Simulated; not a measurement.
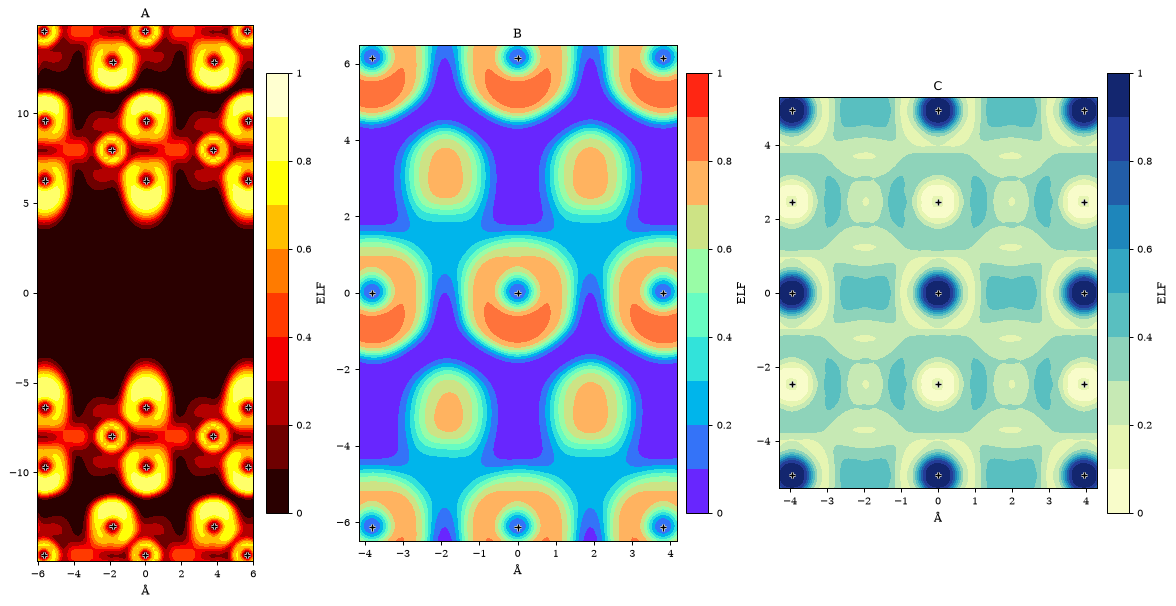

The ELF of 3 systems, each on a plane through atoms (crosses mark nuclei in the plane).

Theory: DFT PBEsol, scalar-relativistic, plane waves, PAW.

System 1: WSe2, the (010) plane of the conventional cell. Space group Cm; a structure from a database of computed crystals, not necessarily the ambient phase; changed on purpose from its base cell (all W atoms moved +0.075 Å, as atom 1 towards its neighbour atom 4 (Se) at 2.524 A); not relaxed (largest force 1.8 eV/Å).

```yaml
crystal:
  lattice:
    - [0.00000, 5.66537, 0.00000]
    - [-3.27090, 0.00000, 0.00000]
    - [0.00000, 0.00000, 29.18475]
  atoms:
    - { symbol: W, position: [0.15676, 0.50000, 0.00170] }
    - { symbol: W, position: [0.65676, 0.00000, 0.00170] }
    - { symbol: W, position: [0.32343, 0.00000, 0.77517] }
    - { symbol: W, position: [0.82343, 0.50000, 0.77517] }
    - { symbol: W, position: [0.32343, 0.00000, 0.22824] }
    - { symbol: W, position: [0.82343, 0.50000, 0.22824] }
    - { symbol: Se, position: [0.33333, 0.00000, 0.05737] }
    - { symbol: Se, position: [0.83333, 0.50000, 0.05737] }
    - { symbol: Se, position: [0.16667, 0.50000, 0.83084] }
    - { symbol: Se, position: [0.66667, 0.00000, 0.83084] }
    - { symbol: Se, position: [0.16667, 0.50000, 0.28383] }
    - { symbol: Se, position: [0.66667, 0.00000, 0.28383] }
    - { symbol: Se, position: [0.33333, 0.00000, 0.94263] }
    - { symbol: Se, position: [0.83333, 0.50000, 0.94263] }
    - { symbol: Se, position: [0.16667, 0.50000, 0.71617] }
    - { symbol: Se, position: [0.66667, 0.00000, 0.71617] }
    - { symbol: Se, position: [0.16667, 0.50000, 0.16916] }
    - { symbol: Se, position: [0.66667, 0.00000, 0.16916] }
```

System 2: Co2Ge, the (010) plane of the conventional cell. Space group P6₃/mmc; a structure from a database of computed crystals, not necessarily the ambient phase; computed without spin polarisation.

System 3: SnSe2, the (110) plane of the conventional cell. Space group P1; changed on purpose from its base cell (atom 5 (Se) moved +0.150 A towards its neighbour atom 1 (Sn) at 2.682 A); not relaxed (largest force 1.7 eV/Å); computed pressure about 3 GPa in this cell.

```
Sn Se
1.0
    -1.90550    3.30042    6.13700
    -1.90550    3.30042   -6.13700
    -3.81100   -6.60084    0.00000
Sn Se
4 8
Cartesian
  -1.9055 -3.3004 0.0000
  -3.8110 0.0000 0.0000
  -1.9055 3.3004 0.0000
  0.0000 0.0000 0.0000
  -1.9055 -1.2231 1.4485
  -3.8110 2.2003 1.5342
  -5.7165 -1.1001 1.5342
  -3.8110 -4.4005 1.5342
  -1.9055 1.1001 -1.5343
  -3.8110 4.4005 -1.5343
  -5.7165 1.1001 -1.5343
  -3.8110 -2.2003 -1.5343
```

Question: Which map belongs to which system?

Answer: Panel A is system 1, WSe2: the plane holds W and Se. W–Se (2.45 Å): the ELF is about 0.55 at the midpoint. Panel B is system 3, SnSe2: the plane holds Se. Panel C is system 2, Co2Ge: the plane holds Co and Ge. Co–Ge (2.47 Å): the ELF is about 0.35 at the midpoint.

Wall time of the runs: PBEsol single point (2 runs, 9 to 12 atoms), 61 s to 4 min each on 2 threads of Arm Neoverse V2; PBEsol cell relaxation (6 atoms), 2.8 min on one thread of Arm Neoverse N1. Launch command of the longest: `dft run input.yaml --threads 2 --pin off --max-ram 5120MiB --backend cpu --events-out ev --progress --plain --runs-dir out`. Each time covers all that its run computed. The hosts were shared, and the program was a development build.
